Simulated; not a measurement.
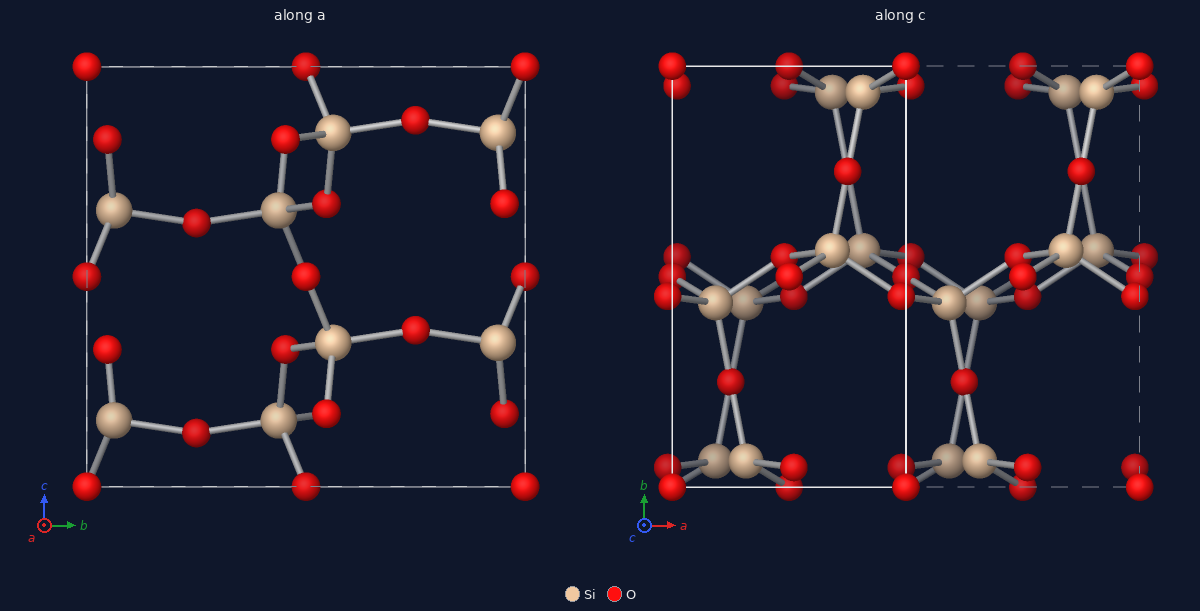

A ball-and-stick rendering, viewed along the a axis and along the c axis. The conventional unit cell (solid box) is repeated to 2×1×1 cells.

SiO$_{2}$, space group Pccn (No. 56), a = 4.50 Å, b = 8.10 Å, c = 7.77 Å, α = 90.00°, β = 90.00°, γ = 90.00°.

Level of theory and settings: DFT LDA, scalar-relativistic, plane waves, PAW, plane waves up to 420 eV, 6×4×4 k-mesh, Gaussian smearing of 0.02 eV, no spin polarisation.

> Classify it as metallic or gapped, with the value.

An insulator at this level, with a gap of 5.71 eV on the k-mesh (the true edges may lie between mesh points, so the gap can be somewhat smaller).

Provenance: a structure listed in the Materials Project. It was relaxed at fixed volume with DFT LDA, scalar-relativistic, plane waves, PAW.

At this level of theory the run's own cell isn't at rest (compressed, at 13 GPa), so its distances can differ from those at equilibrium, the more so the softer the solid.

The LDA fixed-volume relaxation behind this (24 atoms in its input) took 2.9 min of wall time on 4 threads of virtual AMD Turin (Zen 5), with a peak memory of 1.3 GiB. The host was shared, and the program was a development build.
